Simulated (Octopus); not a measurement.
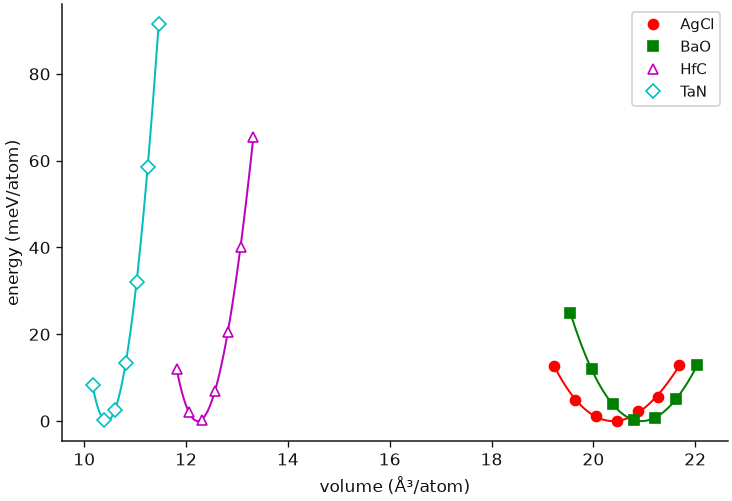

The picture above shows the energy against volume, with one curve for each compound, for AgCl, BaO, HfC and TaN (all in space group Fm-3m (No. 225)).

Calculation (Octopus 16.4): DFT on a real-space grid with pseudopotentials, no spin polarisation; energies at scaled volumes of the given cell, shape and fractions fixed, counted from the fit's minimum, third-order Birch-Murnaghan fit. Level: PBEsol.

```json
{"setting": "occupations", "value": "Fermi–Dirac"}
{"setting": "smearing width", "value": "0.05 eV"}
{"setting": "potentials", "value": "pseudodojo_pbesol"}
```

Settings that differ: AgCl: k mesh 8×8×8; BaO: k mesh 8×8×8; HfC: k mesh 10×10×10; TaN: k mesh 10×10×10.

Order the curves by fitted equilibrium volume, smallest first.

Answer. TaN 10.442, HfC 12.232, AgCl 20.390, BaO 20.947 Å³/atom.

Order the curves by fitted bulk modulus, smallest first.

Answer. AgCl 55.4, BaO 77.7, HfC 254.0, TaN 339.8 GPa.

Time and hardware: 32 timed runs behind this (PBEsol equation of state; inputs of 2 atoms) took 2.2 to 37 min of wall time each (median 3.4 min), on one thread of various AMD EPYC, Arm Neoverse and Intel Xeon processors. The hosts were shared with other jobs, which can slow a run.
